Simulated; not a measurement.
## Ir: single-point calculation

The run: single-point calculation of Ir (Pmma, 4 atoms in the cell). Method and program: DFT PBEsol, scalar-relativistic, plane waves, PAW, spin-polarised.

The structure derives from a Materials Project entry. It belongs to a series of runs on one base structure; here: antiferromagnetic, doubled cell, propagation vector (0, 0, 1/2). Figures and captions count atoms from 1; the log counts them from 0 in places.

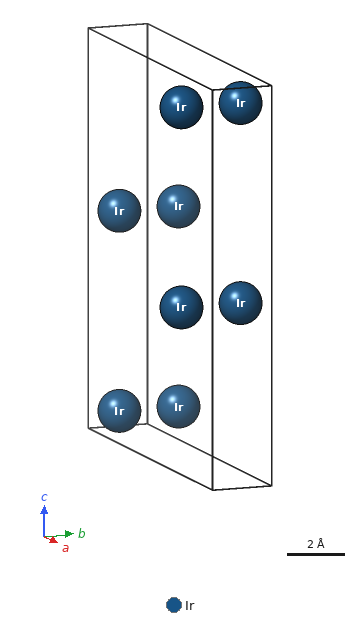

Fig. 1: The input geometry (spheres-only view of the cell of the calculation, seen slightly off an axis). An atom can appear more than once, as a periodic image.

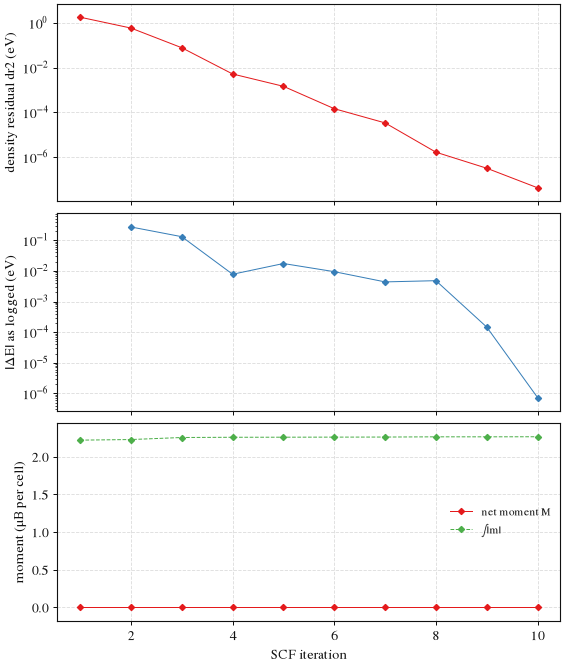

Fig. 2: Convergence of the self-consistent field: density residual dr2, size of the energy change and magnetic moment against the SCF iteration. The residual falls at every step. The net moment stays at 0.0 μB per cell.

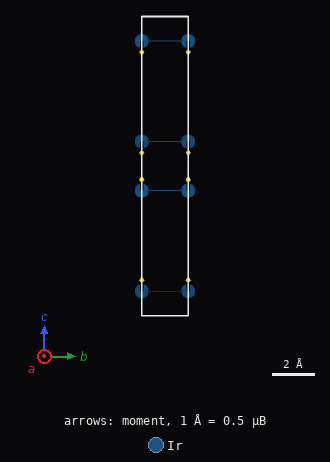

Fig. 3: Magnetic moments of the sites as yellow arrows (ball-and-stick view of the cell of the calculation, along the a axis; atoms are numbered from 1 in the order of the input); small moments hardly show. The run is collinear, so the axis drawn is arbitrary. Site moments: Ir2 (0.41 μB); Ir3 (−0.41 μB); Ir1 (0.41 μB); Ir4 (−0.41 μB). They are counted near the atoms and needn't add up to the moment of the cell.

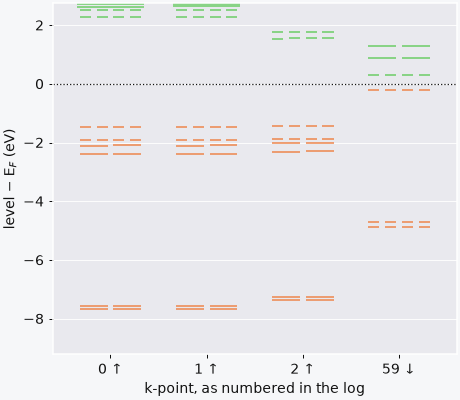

Fig. 4: Kohn–Sham levels near the Fermi level (dotted) at the few k-points that the log prints; levels within 0.02 eV of each other stand side by side. The system is metallic on the full mesh.

These pictures come from the run below.

Input:
```yaml
crystal:
  lattice:
    - [12.23845525, 0.0, 0.0]
    - [0.0, 2.23343126, 0.0]
    - [0.0, 0.0, 14.3860016]
  atoms:
    - { symbol: Ir, position: [0.25, 0.0, 0.0819942], spin: 1.0 }
    - { symbol: Ir, position: [0.75, 0.0, 0.4180058], spin: 1.0 }
    - { symbol: Ir, position: [0.25, 0.0, 0.5819942], spin: -1.0 }
    - { symbol: Ir, position: [0.75, 0.0, 0.9180058], spin: -1.0 }
basis:
  ecutwfc: 420
kpoints:
  mp_grid: { grid: [4, 18, 3] }
hamiltonian:
  xc: pbesol
scf:
  occupations: { method: gaussian, width: 0.1 }
  lower_state_search: "off"
output:
  forces: true
  stress: true
  eigenvalues: true
  populations: true
magnetization:
  spin_polarized: true
```

Launched with:
```bash
dft run input.yaml --threads 1 --pin off --max-ram 2560MiB --backend cpu --events-out ev --progress --plain --runs-dir out
```

What the program printed:
```
Engine: dft, x86_64-unknown-linux-gnu
Pseudopotentials: kind: paw
Pseudopotential: Ir, paw, valence charge 17, recommended cutoff 420 eV (normal), Ir.paw
Functional definition: PBEsol
  exchange = pbesol_x
  correlation = pbesol_c
Crystal: 4 atoms, lattice volume = 393.223 Å³
Basis set: ecut = 420 eV, 7739 PW (Γ), exchange–correlation on 180×30×200 points (8 copies of the dense FFT grid, shifted against one another)
Bands: 44, of which v1, the nominal top of the filled ones, is band 34 counted from 1 (33 counted from 0)
Symmetry: 8 space group operations
Space group: Pmma (ITA 51), of the structure as read, at distance tolerance 7.3e-5 Å
Magnetic group: BNS 51.300 (UNI 398), of the structure as read, at distance tolerance 7.3e-5 Å
k-points: 60 of 216
Non-local potential: Ir, projectors of the file, l = 0: 3, l = 1: 2, l = 2: 2, l = 3: 1
PAW form: soft (Blöchl's): semilocal exchange-correlation on the pseudo side does not see the compensation charge
PAW frozen core: Ir, regenerated for the run's functional, and the local potential with it (the file was generated under x = pbe(κ = 0.804, μ = 0.2195149727645171), c = pbe(β = 0.06672455060314922))
PAW one-centre angular grid: Ir, 590 points (default); XC on 64 Gauss nodes
Initial density: superposition of atomic densities (neutral atoms: chi_scale 0, normalization atom)
Starting moments: Σ|m| = 4 μB on 4 of 4 sites
Starting magnetic order: antiferromagnet; a translation exchanges its spin sublattices: spin-degenerate at every k-point
Initial wavefunctions: pseudopotential atomic-orbital guess
Functional: x = pbesol(κ = 0.804, μ = 0.12345679012345678), c = pbesol(β = 0.046)
iter 1 solved again at ethr=2.64e-3 eV; its pass at ethr=3.10e-3 eV (dr2=1.80e0 eV) is discarded
SCF iter   1: F=—  HF=-47179.075904 eV  |F-HF|=—  |Δ(HF+E_count)|=         —  Δρ=1.96e-2 (↑1.96e-2 ↓1.96e-2)  dr2=1.79e0  dr2_m=8.31e-1  M=0.000 μB ∫|m|=2.219 μB  β_m=0.30  ethr=2.64e-3  ⟨swp⟩=1.3  Hψ=13339  notcnv=0  defer=1
preconditioner: auto → Resta (q_TF=auto, 2.036 Å⁻¹)  ε∞=4.5  [insulator: Δε(μ)=0.163 eV  Ē_g=5.987 eV  σ=0.100 eV  W_gap=0.74  n_scr=58 (ndim 8)  ℏωp=11.2 eV  f_vac=0.615  D(μ)=7.21/eV (n_scr^D=50)  ε∞_Penn≈4.5  vacuum switching on, ρ_ref=2.6e-3 e/Å³]
spin=Collinear: Resta preconditioning applied to the charge; magnetization (m = ρ↑ − ρ↓) channel mixes plain (no charge-response kernel on spin).
SCF iter   2: F=—  HF=-47178.803963 eV  |F-HF|=—  |Δ(HF+E_count)|=   2.72e-1  Δρ=1.28e-2 (↑1.28e-2 ↓1.28e-2)  dr2=5.85e-1  dr2_m=3.99e-1  M=0.000 μB ∫|m|=2.227 μB  β_m=0.30  ethr=2.63e-3  ⟨swp⟩=1.9  Hψ=2935  notcnv=0  defer=4
preconditioner: auto → LDOS  [metal: Δε(μ)=0.066 eV  Ē_g=5.917 eV  σ=0.100 eV  W_gap=0.33  n_scr=58 (ndim 8)  ℏωp=11.2 eV  f_vac=0.614  D(μ)=9.17/eV (n_scr^D=60)]
spin=Collinear: LDOS preconditioning applied to the charge; magnetization (m = ρ↑ − ρ↓) channel mixes plain (no charge-response kernel on spin).
SCF iter   3: F=—  HF=-47178.673378 eV  |F-HF|=—  |Δ(HF+E_count)|=   1.31e-1  Δρ=7.97e-3 (↑7.97e-3 ↓7.97e-3)  dr2=7.72e-2  dr2_m=2.08e-1  M=0.000 μB ∫|m|=2.254 μB  β_m=0.30  ethr=8.60e-4  ⟨swp⟩=2.7  Hψ=4066  notcnv=0  defer=84
SCF iter   4: F=—  HF=-47178.681148 eV  |F-HF|=—  |Δ(HF+E_count)|=   7.77e-3  Δρ=5.52e-3 (↑5.52e-3 ↓5.52e-3)  dr2=5.19e-3  dr2_m=1.07e-1  M=0.000 μB ∫|m|=2.257 μB  β_m=0.30  ethr=1.14e-4  ⟨swp⟩=2.1  Hψ=4082  notcnv=0  defer=86
SCF iter   5: F=—  HF=-47178.698507 eV  |F-HF|=—  |Δ(HF+E_count)|=   1.74e-2  Δρ=3.91e-3 (↑3.91e-3 ↓3.91e-3)  dr2=1.46e-3  dr2_m=5.45e-2  M=0.000 μB ∫|m|=2.258 μB  β_m=0.30  ethr=7.63e-6  ⟨swp⟩=2.2  Hψ=4017  notcnv=0  defer=86
SCF iter   6: F=—  HF=-47178.707935 eV  |F-HF|=—  |Δ(HF+E_count)|=   9.43e-3  Δρ=2.78e-3 (↑2.78e-3 ↓2.78e-3)  dr2=1.46e-4  dr2_m=2.78e-2  M=0.000 μB ∫|m|=2.259 μB  β_m=0.30  ethr=2.14e-6  ⟨swp⟩=2.4  Hψ=4149  notcnv=0  defer=86
Mixer restart at iter 6: flushing history
spin-set hold released at iteration 6 (site moments contracting): the magnetisation degrees of freedom join the quasi-Newton model from the next iteration; the mixer history was flushed
SCF iter   7: F=—  HF=-47178.712308 eV  |F-HF|=—  |Δ(HF+E_count)|=   4.37e-3  Δρ=2.00e-3 (↑2.00e-3 ↓2.00e-3)  dr2=3.38e-5  dr2_m=1.44e-2  M=0.000 μB ∫|m|=2.260 μB  β_m=0.65  ethr=2.15e-7  ⟨swp⟩=2.0  Hψ=4468  notcnv=0  defer=80
SCF iter   8: F=—  HF=-47178.717098 eV  |F-HF|=—  |Δ(HF+E_count)|=   4.79e-3  Δρ=4.84e-5 (↑4.84e-5 ↓4.84e-5)  dr2=1.66e-6  dr2_m=7.88e-6  M=0.000 μB ∫|m|=2.263 μB  β_m=0.68  ethr=4.97e-8  ⟨swp⟩=3.0  Hψ=5660  notcnv=0  defer=80
SCF iter   9: F=—  HF=-47178.717244 eV  |F-HF|=—  |Δ(HF+E_count)|=   1.46e-4  Δρ=1.94e-5 (↑1.94e-5 ↓1.94e-5)  dr2=3.19e-7  dr2_m=1.22e-6  M=0.000 μB ∫|m|=2.263 μB  β_m=0.83  ethr=2.45e-9  ⟨swp⟩=2.0  Hψ=4264  notcnv=0  defer=80
SCF iter  10: F=-47178.717245 eV  HF=-47178.717245 eV  |F-HF|=2.73e-8  |Δ(HF+E_count)|=   7.28e-7  Δρ=1.53e-6 (↑1.53e-6 ↓1.53e-6)  dr2=4.26e-8  dr2_m=9.11e-10  M=0.000 μB ∫|m|=2.264 μB  ethr=1.47e-10  ⟨swp⟩=10.5  Hψ=11366  notcnv=0
SCF 1 converged in 10 iterations: F = -47178.717245 eV  dr2 = 4.26e-8
  greatest PAW one-centre occupation: 1.001 electrons in one spin orbital (limit 2), on the Ir atom at site 3 (counted from 0), in its partial waves of l = 1
SCF converged after 10 iterations
Magnetization: 0.0000 μB (34.0000 up, 34.0000 down)
Absolute magnetization: 2.2636 μB (∫|ρ↑−ρ↓|, with the PAW one-centre terms)
Spin contamination: 0.9778 ħ² per cell (⟨S²⟩ above its minimum at these occupations)
Per-site moments (μB) at R_I (Å): [(0.4077937023897847, 0.9212903947500001), (0.4077937023897848, 0.9212903947500001), (-0.4077937023897848, 0.9212903947500001), (-0.4077937023897847, 0.9212903947500001)]
Free energy (F): -47178.717245 eV
Harris-Foulkes:  -47178.717245 eV  (|F-HF|=2.73e-8)
Internal energy: -47178.685130 eV  (E = F + TS)
E sigma→0 (E₀):  -47178.701187 eV
Entropy (-TS):   -0.032114 eV (-8.029 meV/atom)
Fermi energy:    -1.373660 eV
--- Per-component energies (eV) ---
  E_band       = -2072.543567
  E_kinetic    = 2480.252672
  E_local      = -17276.544792  (includes V_loc(G=0)·N_el)
  E_nonlocal   = 321.530106
  E_hartree    = 7260.786974
  E_xc         = -1047.100802
  E_vxc        = -1173.237614  (∫ρ·V_xc dr)
  E_paw        = -36360.313875  (= ΣΔE_a)
  E_vpaw       = -946.123974  (= ΣTr[D̂ρ^β])
  E_aug_tail   = 0.000245  (compensation charges beyond the density's cutoff)
  E_ewald      = -2558.356797
  E_core_change = 1.061139  (= ΣΔE_core)
  E_smearing   = -0.032114  (= −TS)
  E_closure    = -0.000000  (closes the sum)
  Σ components = -47178.717245   (vs F -47178.717245, Δ=0.00e0)
--- Forces (eV/Å), atoms counted from 1 ---
  atom   1  Ir     0.00000000     0.00000000    -0.00070040
  atom   2  Ir     0.00000000     0.00000000     0.00070040
  atom   3  Ir     0.00000000     0.00000000    -0.00070040
  atom   4  Ir     0.00000000     0.00000000     0.00070040
  max |Σ_I F_I| component: 0.00e0 eV/Å
--- Stress (GPa, compression-positive) ---
       -0.013282       0.000000       0.000000
        0.000000       2.285822       0.000000
        0.000000       0.000000      -0.008384
  P = ⅓ Tr σ = 0.7547 GPa (7.547 kbar)
--- Band table (eV; the first three rows and the last of 120) ---
  k-point 0 ↑: bands = ["-93.2526", "-93.2526", "-93.0039", "-93.0039", "-49.8851", "-49.8851", "-49.8851", "-49.8850", "-49.4899", "-49.4899", "-49.4899", "-49.4899", "-49.3652", "-49.3651", "-49.2197", "-49.2197", "-9.0416", "-9.0416", "-8.9276", "-8.9275", "-3.7593", "-3.7483", "-3.4794", "-3.4753", "-3.2892", "-3.2879", "-3.2873", "-3.2872", "-2.8421", "-2.8409", "-2.8403", "-2.8395", "0.9028", "0.9028", "0.9028", "0.9028", "1.1570", "1.1570", "1.1571", "1.1571", "1.2434", "1.3430", "1.3986", "1.4239"]
  k-point 1 ↑: bands = ["-93.2526", "-93.2526", "-93.0039", "-93.0039", "-49.8851", "-49.8851", "-49.8850", "-49.8850", "-49.4899", "-49.4899", "-49.4899", "-49.4899", "-49.3652", "-49.3651", "-49.2197", "-49.2196", "-9.0416", "-9.0416", "-8.9276", "-8.9275", "-3.7580", "-3.7492", "-3.4816", "-3.4735", "-3.2892", "-3.2880", "-3.2874", "-3.2872", "-2.8420", "-2.8410", "-2.8402", "-2.8395", "0.9028", "0.9028", "0.9028", "0.9028", "1.1570", "1.1570", "1.1571", "1.1571", "1.2752", "1.3528", "1.4253", "1.5016"]
  k-point 2 ↑: bands = ["-93.2448", "-93.2448", "-92.9959", "-92.9959", "-49.8761", "-49.8761", "-49.8761", "-49.8761", "-49.4808", "-49.4808", "-49.4808", "-49.4808", "-49.4505", "-49.4505", "-49.3054", "-49.3054", "-8.7493", "-8.7493", "-8.6343", "-8.6343", "-3.6850", "-3.6741", "-3.4047", "-3.4008", "-3.2453", "-3.2440", "-3.2433", "-3.2432", "-2.7967", "-2.7956", "-2.7950", "-2.7942", "0.1653", "0.1745", "0.1810", "0.1819", "0.3850", "0.3857", "0.3947", "0.3993", "1.8267", "1.9019", "1.9778", "1.9875"]
  k-point 59 ↓: bands = ["-92.9876", "-92.9876", "-92.7363", "-92.7363", "-51.9154", "-51.9154", "-51.7801", "-51.7801", "-49.5799", "-49.5799", "-49.5799", "-49.5799", "-49.1801", "-49.1801", "-49.1801", "-49.1801", "-6.2488", "-6.2488", "-6.2488", "-6.2488", "-6.0715", "-6.0715", "-6.0715", "-6.0715", "-1.5943", "-1.5943", "-1.5942", "-1.5942", "-1.0800", "-1.0800", "-1.0799", "-1.0799", "-0.4867", "-0.4867", "-0.0816", "-0.0816", "4.4321", "4.4321", "4.4625", "4.4625", "8.9267", "8.9267", "9.0376", "9.0376"]
--- Löwdin populations: 4 sites ---
  site symbol       q [e]    m [muB]
     0     Ir     16.9454     0.5578
     1     Ir     16.9454     0.5578
     2     Ir     16.9454    -0.5578
     3     Ir     16.9454    -0.5578
  spilling = 0.003214 (of n_electrons = 68.000000)
```

File populations.tsv:
```
# site	symbol	l	j	q_up	q_dn
# orbitals = lowdin
# n_electrons = 68.000000
# spilling = 0.003214
0	Ir	0_5S	-	0.994181	0.994245
0	Ir	0_6S	-	0.637114	0.626754
0	Ir	1_5P	-	2.994089	2.993877
0	Ir	2_5D	-	4.126177	3.578918
1	Ir	0_5S	-	0.994181	0.994245
1	Ir	0_6S	-	0.637114	0.626754
1	Ir	1_5P	-	2.994089	2.993877
1	Ir	2_5D	-	4.126177	3.578918
2	Ir	0_5S	-	0.994245	0.994181
2	Ir	0_6S	-	0.626754	0.637114
2	Ir	1_5P	-	2.993877	2.994089
2	Ir	2_5D	-	3.578918	4.126177
3	Ir	0_5S	-	0.994245	0.994181
3	Ir	0_6S	-	0.626754	0.637114
3	Ir	1_5P	-	2.993877	2.994089
3	Ir	2_5D	-	3.578918	4.126177
```

Summary:

| quantity | value |
| --- | --- |
| outcome | converged |
| space group (tolerance 0.01 Å) | Pmma (51) |
| electrons treated | 68 |
| free energy | −47178.7172 eV |
| Fermi energy | −1.374 eV |
| gap on the k-point mesh | none (metallic) |
| net moment of the cell | 0.00 μB |
| integrated absolute moment | 2.26 μB |
| pressure | 0.75 GPa |
| largest force (length of the vector) | 0.001 eV/Å |
| hardware | 1 thread of Intel Xeon @ 2.50GHz (Skylake/Cascade Lake), 189 GiB of memory available, shared host |
| wall time | 3.1 min |
| peak memory | 1.3 GiB |

Warnings of the run: no lower state was ruled out. Spin–orbit coupling is left out, which matters for Ir.
